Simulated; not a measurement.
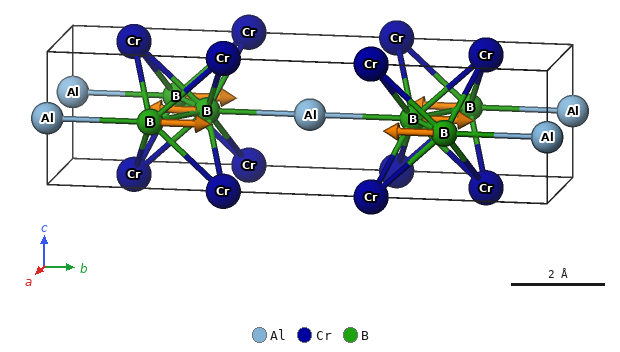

One vibrational mode of a crystal of AlCr₂B₂ at the zone centre. Displacements are drawn as orange arrows; their common scale and sign are arbitrary. Style: ball-and-stick. Shown: the conventional cell (2 times the calculation's cell), slightly off an axis. Lengths and directions refer to the drawn axes.

Level of theory: DFT PBE, scalar-relativistic, plane waves, PAW.

Input file:
```yaml
crystal:
  lattice:
    - [1.4613335084, -5.520211376, 0.0]
    - [1.4613335084, 5.520211376, 0.0]
    - [0.0, 0.0, 2.9398503144]
  atoms:
    - { symbol: Al, position: [0.0, 0.0, 0.5] }
    - { symbol: Cr, position: [0.3521420815, 0.6478579185, 0.0] }
    - { symbol: Cr, position: [0.6478579185, 0.3521420815, 0.0] }
    - { symbol: B, position: [0.2059668696, 0.7940331304, 0.5] }
    - { symbol: B, position: [0.7940331304, 0.2059668696, 0.5] }
basis:
  ecutwfc: 420
kpoints:
  mp_grid: { grid: [14, 14, 12] }
hamiltonian:
  xc: pbe
scf:
  occupations: { method: fermi_dirac, width: 0.15 }
output:
  eigenvalues: true
phonons:
  method: dfpt
  eigenvectors: true
```

Run as
```bash
dft run input.yaml --threads 1 --pin off --max-ram 2560MiB --backend cpu --events-out ev --progress --plain --runs-dir out
```

The frequencies depend somewhat on the k-mesh and the smearing.

### Give the symmetry, activity and frequency of this mode.

This is the A_g mode at 687 cm⁻¹, optical level 11 of 12, counted from below, Raman-active by symmetry. The Al atoms stay at rest; the Cr atoms hardly move; all motion is along b; atoms of one kind move against one another, with no net shift of their sublattice.

The PBE phonon run behind this took 12 min of wall time on one thread of Intel Xeon Platinum 8259CL (Skylake/Cascade Lake), with a peak memory of 1.7 GiB. The host was shared with other jobs. The program was a development build.
